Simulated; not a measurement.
Single-point calculation, with input and output: Ti8H2O17 (part 1 of 2)

System: Ti8H2O17 (slab, 27 atoms in the cell).
Method: DFT PBE+D3(BJ), scalar-relativistic, plane waves, PAW, no spin polarisation.

The structure derives from an entry of the Crystallography Open Database. It belongs to a series of runs on one base structure; here: the whole at its places in the relaxed adsorbed structure. Figures and captions count atoms from 1; the log counts them from 0 in places.

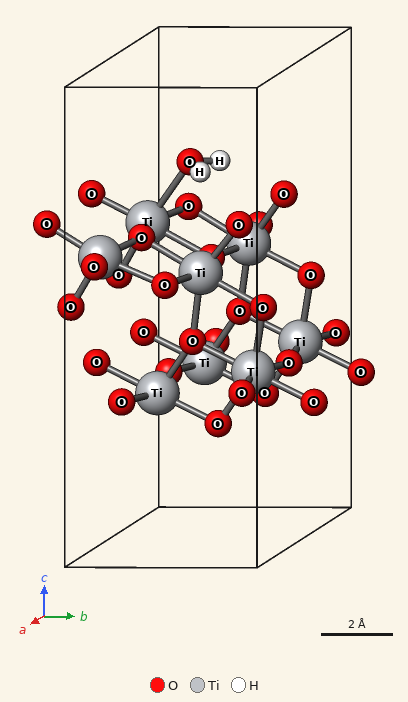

**Figure 1.** The input geometry (ball-and-stick view of the cell of the calculation, with the vacuum cut short, seen slightly off an axis; bonded neighbours outside the cell are drawn too).

Key numbers

```tsv
quantity	value
outcome	converged
electrons treated	200
free energy	−29709.9209 eV
vacuum level above the Fermi level, top face	5.61 eV
vacuum level above the Fermi level, bottom face	5.68 eV
Fermi energy	−1.524 eV
gap on the k-point mesh	2.09 eV
vacuum level above the Fermi level (upper face)	5.61 eV
largest force (length of the vector)	4.503 eV/Å
hardware	8 threads of Intel Xeon @ 2.50GHz (Skylake/Cascade Lake), 192 GiB of memory available, shared host
wall time	14 s (CPU time 1.7 min)
peak memory	2.2 GiB
```

Input file
```yaml
crystal:
  lattice:
    - [7.5747420722, 0.0, 0.0]
    - [-1.8936855181, 5.1466543507, 0.0]
    - [0.0, 0.0, 25.2243571371]
  atoms:
    - { symbol: O, position: [0.1576574043, 0.6306296174, 0.3171537715] }
    - { symbol: O, position: [0.6576574043, 0.6306296174, 0.3171537715] }
    - { symbol: Ti, position: [0.067691746, 0.270766984, 0.3462082272] }
    - { symbol: Ti, position: [0.567691746, 0.270766984, 0.3462082272] }
    - { symbol: O, position: [0.2995803408, 0.1983213634, 0.3520573148] }
    - { symbol: O, position: [0.7995803408, 0.1983213634, 0.3520573148] }
    - { symbol: O, position: [0.4777260876, 0.9109043506, 0.3752626829] }
    - { symbol: O, position: [0.9777260876, 0.9109043506, 0.3752626829] }
    - { symbol: Ti, position: [0.2096146825, 0.83845873, 0.3811117705] }
    - { symbol: Ti, position: [0.7096146825, 0.83845873, 0.3811117705] }
    - { symbol: O, position: [0.1196490241, 0.4785960966, 0.4101662261] }
    - { symbol: O, position: [0.6196490241, 0.4785960966, 0.4101662261] }
    - { symbol: O, position: [0.2222947795, 0.9001607733, 0.4593498404] }
    - { symbol: O, position: [0.7272793156, 0.8994186939, 0.4573568634] }
    - { symbol: Ti, position: [0.1342307905, 0.5334310045, 0.4901055326] }
    - { symbol: Ti, position: [0.6294050201, 0.5256158399, 0.4908301131] }
    - { symbol: O, position: [0.3618562085, 0.4498545886, 0.489579451] }
    - { symbol: O, position: [0.8642866879, 0.4548547281, 0.492635279] }
    - { symbol: O, position: [0.5469350891, 0.1781530667, 0.5258027808] }
    - { symbol: O, position: [0.0410266863, 0.1748195202, 0.5264254864] }
    - { symbol: Ti, position: [0.2673210591, 0.0730679564, 0.523619127] }
    - { symbol: Ti, position: [0.769001588, 0.0717015228, 0.5182900267] }
    - { symbol: O, position: [0.1957473164, 0.7465209941, 0.5519319863] }
    - { symbol: O, position: [0.6788880205, 0.750033135, 0.5504395196] }
    - { symbol: O, position: [0.3308691046, 0.324797885, 0.5989076851] }
    - { symbol: H, position: [0.26062025, 0.444637298, 0.5955039567] }
    - { symbol: H, position: [0.4620213076, 0.4411722145, 0.5965187694] }
basis:
  ecutwfc: 420
kpoints:
  mp_grid: { grid: [2, 3, 1] }
hamiltonian:
  xc: pbe
  dispersion: d3bj
scf:
  occupations: { method: gaussian, width: 0.05 }
output:
  forces: true
  eigenvalues: true
  write_density: true
  volumetric_format: npy
efield:
  axis: 3
  dipole_correction: true
  ramp_width: 0.04
```

Command:
```bash
dft run input.yaml --threads 8 --pin off --max-ram 20480MiB --backend cpu --events-out ev --progress --plain --runs-dir out
```

Log
```
Engine: dft, x86_64-unknown-linux-gnu
Pseudopotentials: kind: paw
Pseudopotential: O, paw, valence charge 6, recommended cutoff 420 eV (normal), O.paw
Pseudopotential: Ti, paw, valence charge 12, recommended cutoff 420 eV (normal), Ti.paw
Pseudopotential: H, paw, valence charge 1, recommended cutoff 420 eV (normal), H.paw
Functional definition: PBE
  parameter kappa = 0.804
  parameter beta = 0.06672455060314922
  exchange = pbe_x(kappa = kappa, mu = beta*pi^2/3)
  correlation = pbe_c(beta = beta)
Crystal: 27 atoms, lattice volume = 983.361 Å³
Basis set: ecut = 420 eV, 19189 PW (Γ), exchange–correlation on 108×80×360 points (8 copies of the dense FFT grid, shifted against one another)
Bands: 127, of which v1, the nominal top of the filled ones, is band 100 counted from 1 (99 counted from 0)
Symmetry: 1 space group operations
Space group: P1 (ITA 1), of the structure as read, at distance tolerance 9.9e-5 Å
k-points: 4 of 6 (time reversal used)
Non-local potential: O, projectors of the file, l = 0: 2, l = 1: 2, l = 2: 1
Non-local potential: Ti, projectors of the file, l = 0: 3, l = 1: 2, l = 2: 3, l = 3: 1
Non-local potential: H, projectors of the file, l = 0: 2, l = 1: 1
PAW form: soft (Blöchl's): semilocal exchange-correlation on the pseudo side does not see the compensation charge
PAW one-centre angular grid: O, 110 points (default); XC on 64 Gauss nodes
PAW one-centre angular grid: Ti, 590 points (default); XC on 64 Gauss nodes
PAW one-centre angular grid: H, 110 points (default); XC on 64 Gauss nodes
Initial density: superposition of atomic densities (neutral atoms: chi_scale 0, normalization atom), corrected by the library's trained network
Initial wavefunctions: pseudopotential atomic-orbital guess
Functional: x = pbe(κ = 0.804, μ = 0.2195149727645171), c = pbe(β = 0.06672455060314922)
SCF iter   1: F=—  HF=-29709.910009 eV  |F-HF|=—  |Δ(HF+E_count)|=         —  Δρ=2.89e-3  dr2=7.01e-2  ethr=1.77e-3  p=0.058 e·Å  D=1.07e-2 V/Å  ΔV_dip=-0.27 eV  dr2_dipole=2.81e-3  V_vac-E_F(+/−)=5.41/5.67 eV  ⟨swp⟩=6.0  Hψ=2032  notcnv=0  defer=2
efield: sawtooth ramp at fractional position 0.9380 (placed from the atoms, in the widest stretch of the axis that holds none; the zero of the levels goes with the place), width 0.0400; the density the first Hamiltonian is built on has a dipole p = 0.058 e·Å; the dipole correction subtracts the counter field D = 1.07e-2 V/Å, which shifts the + side's vacuum level by -0.27 eV against the − side's; the planar-averaged density in the ramp window peaks in size at 5.5e-6 e/Å³
preconditioner: auto → Resta (q_TF=auto, 2.092 Å⁻¹)  ε∞=3.1  [insulator: Δε(μ)=2.061 eV  Ē_g=9.598 eV  σ=0.050 eV  W_gap=1.00  n_scr=152 (ndim 8)  ℏωp=13.8 eV  f_vac=0.669  D(μ)=0.00/eV (n_scr^D=0)  ε∞_Penn≈3.1  vacuum switching on, ρ_ref=6.7e-3 e/Å³]
SCF iter   2: F=—  HF=-29709.923844 eV  |F-HF|=—  |Δ(HF+E_count)|=   1.38e-2  Δρ=2.37e-3  dr2=5.69e-2  ethr=3.51e-5  p=0.020 e·Å  D=3.61e-3 V/Å  ΔV_dip=-0.09 eV  dr2_dipole=1.44e-3  V_vac-E_F(+/−)=5.57/5.66 eV  ⟨swp⟩=2.0  Hψ=874  notcnv=0  defer=78
SCF iter   3: F=—  HF=-29709.917728 eV  |F-HF|=—  |Δ(HF+E_count)|=   6.12e-3  Δρ=1.01e-3  dr2=6.03e-3  ethr=2.85e-5  p=0.031 e·Å  D=5.77e-3 V/Å  ΔV_dip=-0.15 eV  dr2_dipole=2.09e-4  V_vac-E_F(+/−)=5.53/5.67 eV  ⟨swp⟩=2.2  Hψ=667  notcnv=0  defer=78
SCF iter   4: F=—  HF=-29709.920370 eV  |F-HF|=—  |Δ(HF+E_count)|=   2.64e-3  Δρ=6.51e-4  dr2=4.36e-3  ethr=3.02e-6  p=0.020 e·Å  D=3.69e-3 V/Å  ΔV_dip=-0.09 eV  dr2_dipole=1.48e-7  V_vac-E_F(+/−)=5.58/5.67 eV  ⟨swp⟩=2.2  Hψ=652  notcnv=0  defer=78
SCF iter   5: F=—  HF=-29709.920265 eV  |F-HF|=—  |Δ(HF+E_count)|=   1.05e-4  Δρ=1.30e-4  dr2=1.23e-4  ethr=2.18e-6  p=0.017 e·Å  D=3.10e-3 V/Å  ΔV_dip=-0.08 eV  dr2_dipole=1.80e-7  V_vac-E_F(+/−)=5.60/5.68 eV  ⟨swp⟩=2.0  Hψ=627  notcnv=0  defer=78
SCF iter   6: F=—  HF=-29709.920307 eV  |F-HF|=—  |Δ(HF+E_count)|=   4.25e-5  Δρ=7.07e-5  dr2=4.18e-5  ethr=6.16e-8  p=0.016 e·Å  D=3.02e-3 V/Å  ΔV_dip=-0.08 eV  dr2_dipole=4.55e-8  V_vac-E_F(+/−)=5.60/5.68 eV  ⟨swp⟩=3.5  Hψ=845  notcnv=0  defer=78
SCF iter   7: F=—  HF=-29709.920856 eV  |F-HF|=—  |Δ(HF+E_count)|=   5.49e-4  Δρ=3.36e-5  dr2=9.89e-6  ethr=2.09e-8  p=0.016 e·Å  D=2.96e-3 V/Å  ΔV_dip=-0.07 eV  dr2_dipole=6.74e-8  V_vac-E_F(+/−)=5.60/5.68 eV  ⟨swp⟩=2.5  Hψ=810  notcnv=0  defer=39
SCF iter   8: F=—  HF=-29709.920860 eV  |F-HF|=—  |Δ(HF+E_count)|=   4.06e-6  Δρ=1.41e-5  dr2=1.65e-6  ethr=4.94e-9  p=0.016 e·Å  D=2.91e-3 V/Å  ΔV_dip=-0.07 eV  dr2_dipole=1.60e-8  V_vac-E_F(+/−)=5.61/5.68 eV  ⟨swp⟩=2.0  Hψ=643  notcnv=0  defer=39
SCF iter   9: F=—  HF=-29709.920862 eV  |F-HF|=—  |Δ(HF+E_count)|=   1.55e-6  Δρ=1.10e-5  dr2=1.32e-6  ethr=8.24e-10  p=0.016 e·Å  D=2.89e-3 V/Å  ΔV_dip=-0.07 eV  dr2_dipole=4.97e-8  V_vac-E_F(+/−)=5.61/5.68 eV  ⟨swp⟩=3.0  Hψ=689  notcnv=0  defer=39
SCF iter  10: F=-29709.920862 eV  HF=-29709.920862 eV  |F-HF|=6.88e-8  |Δ(HF+E_count)|=   2.48e-7  Δρ=2.85e-6  dr2=5.78e-8  ethr=5.00e-11  p=0.016 e·Å  D=2.88e-3 V/Å  ΔV_dip=-0.07 eV  dr2_dipole=2.30e-10  V_vac-E_F(+/−)=5.61/5.68 eV  ⟨swp⟩=10.2  Hψ=2492  notcnv=0
SCF 1 converged in 10 iterations: F = -29709.920862 eV  dr2 = 5.78e-8
  greatest PAW one-centre occupation: 0.999 electrons in one spin orbital (limit 2), on the Ti atom at site 9 (counted from 0), in its partial waves of l = 0
```

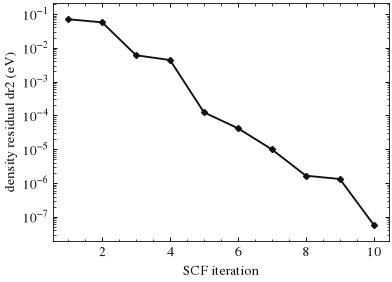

**Figure 2.** Convergence of the self-consistent field: density residual dr2 against the SCF iteration. The residual falls at every step.

```
SCF converged after 10 iterations
Free energy (F): -29709.920862 eV
Harris-Foulkes:  -29709.920862 eV  (|F-HF|=6.88e-8)
Internal energy: -29709.920862 eV  (E = F + TS)
E sigma→0 (E₀):  -29709.920862 eV
Fermi energy:    -1.524282 eV
Dipole field:    D = 0.002866 V/Å  (p = 0.015576 e·Å, saw-weighted, corrected)
Work function:   Φ+ = 5.6074 eV   Φ− = 5.6797 eV
Levels:          The Fermi level and band energies are counted from a zero that moves with the ramp; work functions are not
--- Per-component energies (eV) ---
  E_band       = -3819.674337
  E_kinetic    = 5168.211525
  E_local      = -214484.088544  (includes V_loc(G=0)·N_el)
  E_nonlocal   = 841.740301
  E_hartree    = 104598.070793
  E_xc         = -2053.789987
  E_vxc        = -2600.897397  (∫ρ·V_xc dr)
  E_paw        = -11047.066634  (= ΣΔE_a)
  E_vpaw       = -1941.073255  (= ΣTr[D̂ρ^β])
  E_aug_tail   = 0.040176  (compensation charges beyond the density's cutoff)
  E_efield     = 0.000022  (sawtooth field / dipole correction)
  E_vefield    = 0.239649  (∫n·V_field dr)
  E_ewald      = 87270.937972
  E_disp       = -3.976486  (pairwise vdW)
  E_smearing   = -0.000000  (= −TS)
  E_closure    = 0.000000  (closes the sum)
  Σ components = -29709.920862   (vs F -29709.920862, Δ=0.00e0)
--- Forces (eV/Å), atoms counted from 1 ---
  atom   1  O     -0.00118170    -1.55818287     1.10714642
  atom   2  O      0.00190565    -1.60302967     1.08758820
  atom   3  Ti     0.00914294     3.98732016     2.00721420
  atom   4  Ti    -0.01081305     4.02968612     2.01027383
  atom   5  O     -0.00315833     0.20573924    -1.08912118
  atom   6  O      0.00389485     0.21358693    -1.08766314
  atom   7  O     -0.01834079     0.33164896     0.08687911
  atom   8  O      0.01717151     0.34981035     0.01260273
  atom   9  Ti    -0.02912253    -2.05822713    -1.66735085
  atom  10  Ti     0.02362857    -2.19769441    -2.31886454
  atom  11  O     -0.05757203    -0.83509260    -0.09729531
  atom  12  O      0.05794258    -0.86311664    -0.05075053
  atom  13  O      0.00411352    -0.01706379    -0.01003616
  atom  14  O      0.01249776     0.00871422     0.00571548
  atom  15  Ti     0.00838896     0.01820999    -0.00057526
  atom  16  Ti    -0.00734239    -0.01358521    -0.00348532
  atom  17  O     -0.01461102     0.00308399    -0.00074185
  atom  18  O      0.00640121     0.00194808    -0.00031936
  atom  19  O      0.01171605     0.00417501    -0.00350475
  atom  20  O     -0.00034501    -0.00972897     0.01347924
  atom  21  Ti    -0.01323942    -0.00220900     0.01995663
  atom  22  Ti     0.01174267    -0.00566825    -0.01372452
  atom  23  O     -0.00075221     0.01213664    -0.00048815
  atom  24  O     -0.00023600     0.00237503    -0.00101874
  atom  25  O     -0.03004873    -0.01635833    -0.00380668
  atom  26  H      0.00141111    -0.00187140     0.00410988
  atom  27  H      0.01681789     0.01342016    -0.00611610
  max |Σ_I F_I| component: 1.03e-4 eV/Å
--- Band table (eV) ---
  k-point 0: bands = ["-59.3107", "-59.3060", "-59.1499", "-59.1416", "-59.0859", "-58.9952", "-58.8616", "-58.8531", "-35.6723", "-35.6678", "-35.6454", "-35.6357", "-35.6012", "-35.5337", "-35.5196", "-35.5076", "-35.4829", "-35.4261", "-35.4009", "-35.3954", "-35.3702", "-35.3694", "-35.2939", "-35.2428", "-35.1921", "-35.1736", "-35.1722", "-35.1366", "-35.1316", "-35.1192", "-35.0593", "-35.0468", "-22.3094", "-20.1902", "-19.9074", "-19.6684", "-19.3627", "-19.2303", "-19.1705", "-19.1157", "-18.9585", "-18.9493", "-18.8804", "-18.8506", "-18.8129", "-18.6172", "-18.5124", "-17.7580", "-17.7429", "-9.9129", "-7.2484", "-7.2312", "-7.0291", "-7.0030", "-6.9584", "-6.8655", "-6.7931", "-6.6563", "-6.5680", "-6.5602", "-6.4700", "-6.4291", "-6.3018", "-6.2707", "-6.1484", "-6.0612", "-5.9845", "-5.7674", "-5.7237", "-5.5668", "-5.3237", "-5.2249", "-5.1903", "-5.0786", "-5.0512", "-5.0281", "-4.9311", "-4.7841", "-4.7471", "-4.6096", "-4.5931", "-4.5529", "-4.5001", "-4.3009", "-4.1510", "-4.0356", "-4.0165", "-3.7951", "-3.7643", "-3.6946", "-3.6006", "-3.5396", "-3.4932", "-3.4265", "-3.2645", "-3.1009", "-2.8852", "-2.8779", "-2.7869", "-2.5692", "-0.4794", "0.1181", "0.1761", "0.2477", "0.2927", "0.4169", "0.5672", "0.5823", "0.6687", "0.7189", "0.8395", "0.8489", "0.9309", "0.9445", "1.0784", "1.0907", "1.1283", "1.2266", "1.2868", "1.4163", "1.4601", "1.5271", "1.6927", "1.8192", "1.9306", "2.0546", "2.3376"]
```
